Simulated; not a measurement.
Consider H5PbCN2Cl3.

Input file:

```
crystal:
  lattice:
    - [5.935541, 0.0, 0.0]
    - [0.0, 5.981279, 0.0]
    - [0.0, 0.0, 5.695517]
  atoms:
    - { symbol: H, position: [0.5, 0.719143, 0.248244] }
    - { symbol: H, position: [0.5, 0.280857, 0.248244] }
    - { symbol: H, position: [0.5, 0.5, 0.720397] }
    - { symbol: H, position: [0.5, 0.169203, 0.532561] }
    - { symbol: H, position: [0.5, 0.830797, 0.532561] }
    - { symbol: Pb, position: [0.0, 0.0, 0.955055] }
    - { symbol: C, position: [0.5, 0.5, 0.529] }
    - { symbol: "N", position: [0.5, 0.304918, 0.425373] }
    - { symbol: "N", position: [0.5, 0.695082, 0.425373] }
    - { symbol: Cl, position: [0.0, 0.5, 0.969522] }
    - { symbol: Cl, position: [0.0, 0.0, 0.460347] }
    - { symbol: Cl, position: [0.5, 0.0, 0.921834] }
basis:
  ecutwfc: 420
kpoints:
  mp_grid: { grid: [4, 4, 4] }
hamiltonian:
  xc: pbe
  dispersion: d3bj
scf:
  occupations: { method: gaussian, width: 0.02 }
output:
  forces: true
  stress: true
  eigenvalues: true
  write_density: true
  write_potential: true
  elf: true
  volumetric_format: npy
relax:
  adjacent_minimum: "off"
  f_tol: 0.02
  max_steps: 70
  cell: { stress_tol: 0.1 }
```

Launched as:

```sh
dft run input.yaml --threads 2 --pin off --max-ram 5120MiB --backend cpu --events-out ev --progress --plain --runs-dir out
```

Below, planes, directions and counts refer to the conventional cell (a = 5.83 Å, b = 5.93 Å, c = 5.66 Å, α = 90.00°, β = 90.00°, γ = 90.00°).

The fields are those of the relaxed geometry.

Space group Pmm2; a cell that goes back to a database of computed crystals (as listed there, or changed since), not necessarily the ambient phase.

Method: DFT PBE+D3(BJ), scalar-relativistic, plane waves, PAW.

Q: What can the converged valence pseudo-density and electron localisation function tell about the bonding?

A: N–H (1.02 Å): ρ at the midpoint is about 3 e/Å³; the ELF climbs to about 1 towards the hydrogen, as it does in any bond to H: a covalent bond by its length.
C–H (1.09 Å): ρ at the midpoint is about 2.1 e/Å³; the ELF is about 1 at the midpoint; an ordinary covalent bond to hydrogen.
C–N (1.31 Å): ρ at the midpoint is about 2.6 e/Å³; the ELF peaks at about 0.90 between the atoms (inside overlapping PAW spheres, so only a guide); localised, covalent bonding.

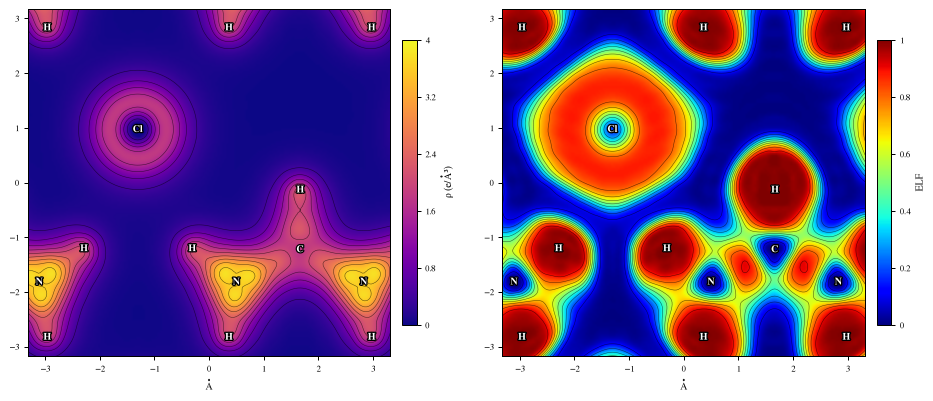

Computed valence pseudo-density and electron localisation function on the (100) plane of the conventional cell, in this order. 

Core electrons are frozen (PAW), and the valence fields are smoothed inside the atomic spheres.

Run time: the PBE+D3(BJ) cell relaxation behind this (12 atoms in its input) took 37 s on 2 threads of Intel Xeon Platinum 8488C (Sapphire Rapids), with a peak memory of 0.6 GiB. The host was shared, so the time is rough. The program was a development build.
